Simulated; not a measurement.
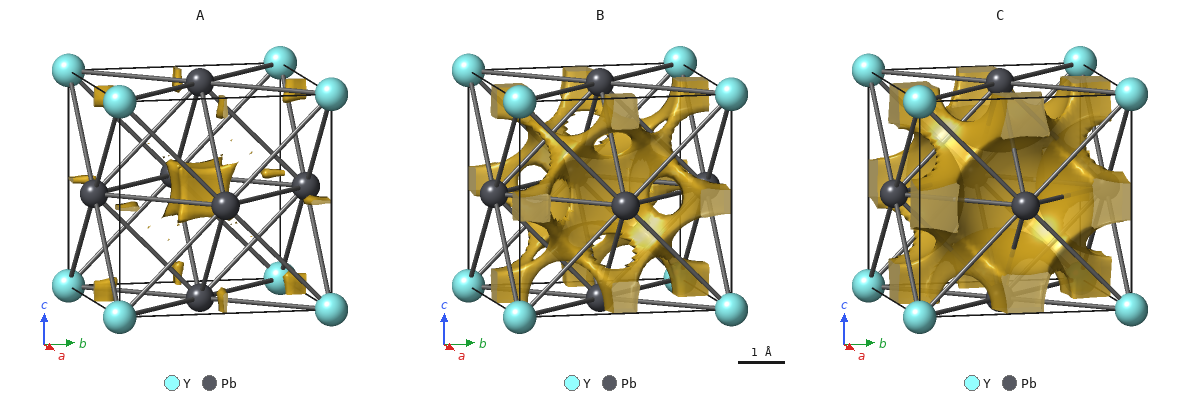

Three surfaces of the space that a probe's centre can reach in YPb₃ (Pm-3m, No. 221), computed for probe radii of 0.10, 0.25, 0.45 Å, in shuffled order. Pale faces close the region where the drawn box cuts it.

Atoms are hard spheres with covalent radii (Cordero): Y 1.90 Å, Pb 1.46 Å.

The cell is taken from a calculation's input that goes back to an entry of the Crystallography Open Database (an earlier step may have relaxed or displaced it).

```
Y Pb
1.0
     4.82300    0.00000    0.00000
     0.00000    4.82300    0.00000
     0.00000    0.00000    4.82300
Y Pb
1 3
Cartesian
  0.0000 0.0000 0.0000
  0.0000 2.4115 2.4115
  2.4115 0.0000 2.4115
  2.4115 2.4115 0.0000
```

**Which panel belongs to which radius, and what does each show?**

C: 0.10 Å, a three-dimensional network, 28 % of the volume. B: 0.25 Å, a three-dimensional network, 13 % of the volume. A: 0.45 Å, isolated pockets that do not connect across cells, 2.1 % of the volume. The larger the probe, the smaller the space left to it.

Timing: the calculation behind this (4 atoms in its input) took 2 min of wall time on one thread (processor not recorded). The program was a development build.
